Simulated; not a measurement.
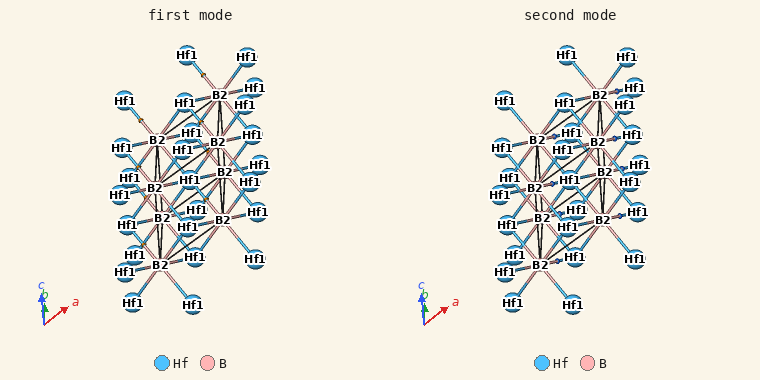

The system is HfB (Fm-3m, No. 225; 2 atoms in the cell); the picture shows the reference structure; its two panels give the patterns of the first and the second mode as arrows. The energy is mapped over two normal modes frozen in (zone-centre modes of the 2-atom cell of this scan). First axis: amplitude of mode 4 (471 cm⁻¹), largest displacement. Second axis: amplitude of mode 6 (471 cm⁻¹), largest displacement. Nothing is relaxed (the cell and all other modes fixed). The grid has 7 × 7 points; 10 points were computed and 39 follow by symmetry. Points are written as (first, second). Energies: meV per cell, counted from the lowest grid point. These are results of DFT PBEsol, scalar-relativistic, plane waves, PAW, not measurements. Settings: cutoff 520 eV, k-mesh 16×16×16, gaussian smearing 0.15 eV, no spin polarisation.

Its coordinates:

```yaml
crystal:
  lattice:
    - [0.00000, 2.39370, 2.39370]
    - [2.39370, 0.00000, 2.39370]
    - [2.39370, 2.39370, 0.00000]
  atoms:
    - { symbol: Hf, position: [0.50000, 0.50000, 0.50000] }
    - { symbol: B, position: [0.00000, 0.00000, 0.00000] }
```

The input of one point:

```yaml
crystal:
  lattice:
    - [0.0, 2.3936993068, 2.3936993068]
    - [2.3936993068, 0.0, 2.3936993068]
    - [2.3936993068, 2.3936993068, 0.0]
  atoms:
    - { symbol: Hf, position: [0.5, 0.5, 0.5] }
    - { symbol: B, position: [0.0, 0.0, 0.0] }
basis:
  ecutwfc: 520.0
kpoints:
  mp_grid: { grid: [16, 16, 16] }
hamiltonian:
  xc: pbesol
  pseudopotentials: { kind: paw }
scf:
  occupations: { method: gaussian, width: 0.15 }
output:
  forces: true
  stress: true
  eigenvalues: true
```

Range: amplitude of mode 4 (471 cm⁻¹), largest displacement from −0.113 to 0.113 Å; amplitude of mode 6 (471 cm⁻¹), largest displacement from −0.113 to 0.113 Å.

Question: What landscape does the calculation give?

Answer: The lowest grid point is at (0.000 Å, 0.000 Å). It is the only kind of minimum in the scanned range. The highest grid point, (−0.113 Å, −0.113 Å), lies 124 meV above the lowest.

| second ↓, first → | −0.113 | −0.075 | −0.038 | 0.000 | 0.038 | 0.075 | 0.113 |
| --- | --- | --- | --- | --- | --- | --- | --- |
| 0.113 | 124 | 89 | 69 | 62 | 69 | 89 | 124 |
| 0.075 | 89 | 54 | 34 | 27 | 34 | 54 | 89 |
| 0.038 | 69 | 34 | 13 | 7 | 13 | 34 | 69 |
| 0.000 | 62 | 27 | 7 | 0 | 7 | 27 | 62 |
| −0.038 | 69 | 34 | 13 | 7 | 13 | 34 | 69 |
| −0.075 | 89 | 54 | 34 | 27 | 34 | 54 | 89 |
| −0.113 | 124 | 89 | 69 | 62 | 69 | 89 | 124 |

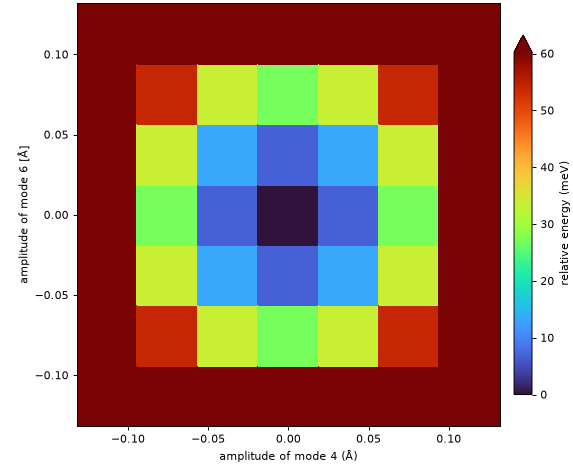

In the figure: one coloured cell a grid point, one colour for all values above the top of the scale.

The whole map (10 points run) took 14 min on 1 thread of Arm Neoverse N1, on a shared host.
